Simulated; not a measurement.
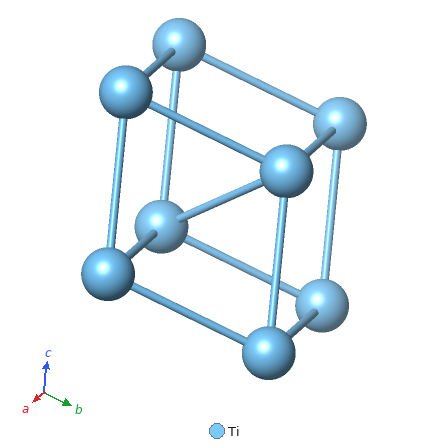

System: Ti, space group Im-3m (No. 229). The picture shows the cell.

Starting cell:
```yaml
crystal:
  lattice:
    - [-1.63273, 1.63273, 1.63273]
    - [1.63273, -1.63273, 1.63273]
    - [1.63273, 1.63273, -1.63273]
  atoms:
    - { symbol: Ti, position: [0.00000, 0.00000, 0.00000] }
```

How it was computed, with an electronic-structure code: harmonic phonon frequencies at the irreducible points of a q mesh with atoms at rest in the given cell, q in fractions of the reciprocal cell vectors, no long-range term at q = 0, imaginary frequencies are negative, the first points where there are many; plane waves with PAW datasets. Level: PBE, no spin polarisation.

wave cutoff 420 eV; k mesh 20×20×20; occupations Fermi–Dirac; smearing width 0.15 eV; pressure 0 GPa; phonon method linear response; q mesh 2×2×2.

Predict the phonon frequencies at several wave vectors (in fractions of the reciprocal vectors of the given cell).

One mode is imaginary at (0 0 −0.5), the softest at 126.6i cm⁻¹, so the structure is dynamically unstable. The highest mode among the wave vectors computed lies at 221.2 cm⁻¹, at (−0.5 −0.5 −0.5).

```tsv
at	frequency (cm⁻¹)
(0 0 0)	0.0
(0 0 0)	0.0
(0 0 0)	0.0
(0 0 -0.5)	-126.6
(0 0 -0.5)	166.2
(0 0 -0.5)	173.6
(-0.5 -0.5 -0.5)	221.2
(-0.5 -0.5 -0.5)	221.2
(-0.5 -0.5 -0.5)	221.2
```

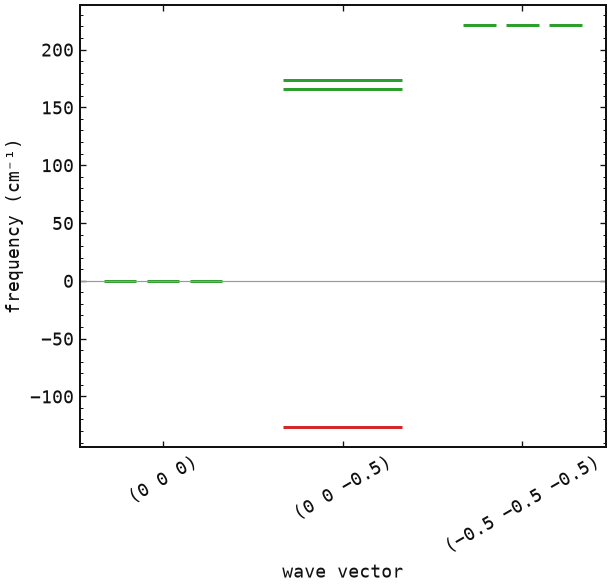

Imaginary frequencies are drawn as negative.

Note: metal sensitive to the k mesh; vibrations at or below zero.

The PBE phonon run behind this took 82 s on one thread of Intel Xeon Platinum 8259CL (Skylake/Cascade Lake), with a peak memory of 1.3 GiB. The command was `dft run input.yaml --threads 1 --pin off --max-ram 3072MiB --backend cpu --events-out ev --progress --plain --runs-dir out`. The host was shared, and the program was a development build.
